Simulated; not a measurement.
Read the following structure.

```
CELL_PARAMETERS angstrom
5.97125 0.00000 0.00000
0.00000 5.85244 0.00000
-0.07508 0.00000 2.66701
ATOMIC_POSITIONS crystal
Si 0.00000 0.00000 0.00000
Si 0.50000 0.00000 0.50000
O 0.30670 0.00000 0.00000
O 0.50000 0.69330 0.50000
O 0.69330 0.00000 0.00000
O 0.50000 0.30670 0.50000
Si 0.50000 0.50000 0.00000
Si 0.00000 0.50000 0.50000
O 0.80670 0.50000 0.00000
O 0.00000 0.19330 0.50000
O 0.19330 0.50000 0.00000
O 0.00000 0.80670 0.50000
```

**Describe what this structure looks like.**

The material is SiO2. The lattice is base-centred monoclinic and the space group C2/m (No. 12). The cell holds 12 atoms (4 Si, 8 O), Z = 4. Si sits among six O in a distorted octahedral arrangement at 1.74 to 1.83 Å. The neighbours of O are three Si at 1.74 to 1.83 Å. The bonds build a three-dimensional framework.

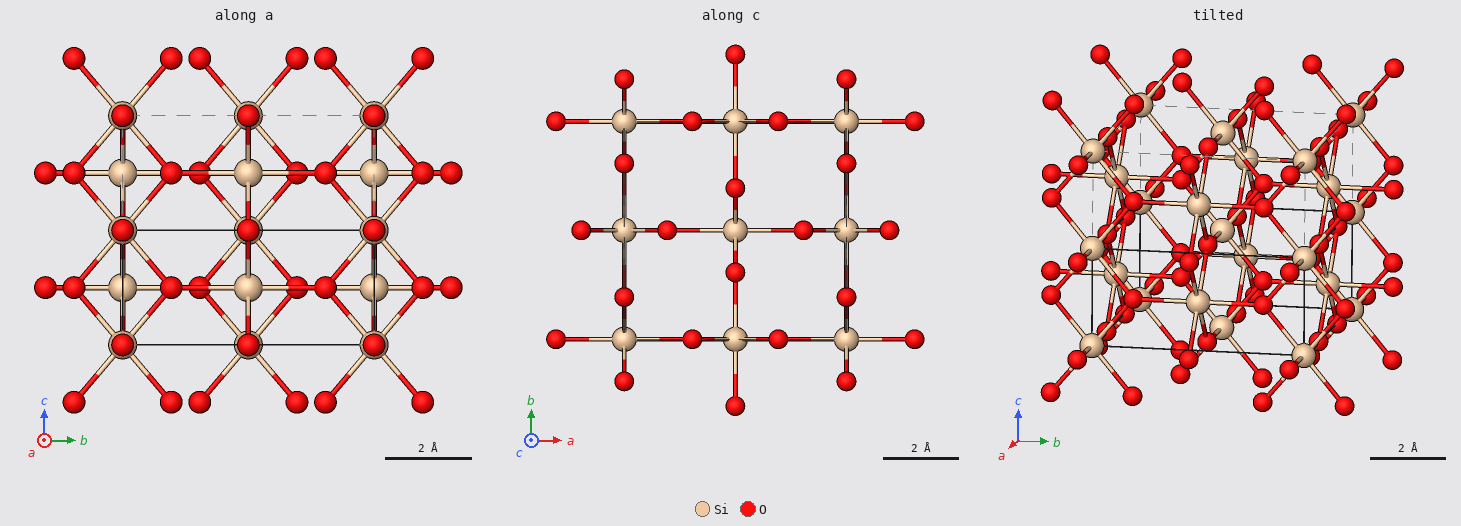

Ball-and-stick drawing of the structure, looking along the a axis, along the c axis and slightly off an axis. A 1×1×2 array of cells is drawn; the conventional unit cell has the solid edges. Some atoms of the next cells are drawn as well. Colours: silicon light orange, oxygen red.

The structure comes from a structure as deposited in the Crystallography Open Database. The cell was then strained or its atoms displaced on purpose. A calculation with the program used it as input.

At this level of theory the cell isn't at rest (compressed, at 4 GPa), so its distances can differ from those at equilibrium, the more so the softer the solid.

Cost: the run behind this (6 atoms in its input) took 3.9 s of wall time on 2 threads of Arm Neoverse V2, with a peak memory of 0.38 GiB. The command was `dft run input.yaml --threads 2 --pin off --max-ram 8192MiB --backend cpu --events-out ev --progress --plain --runs-dir out`. The host was shared, and the program was a development build.
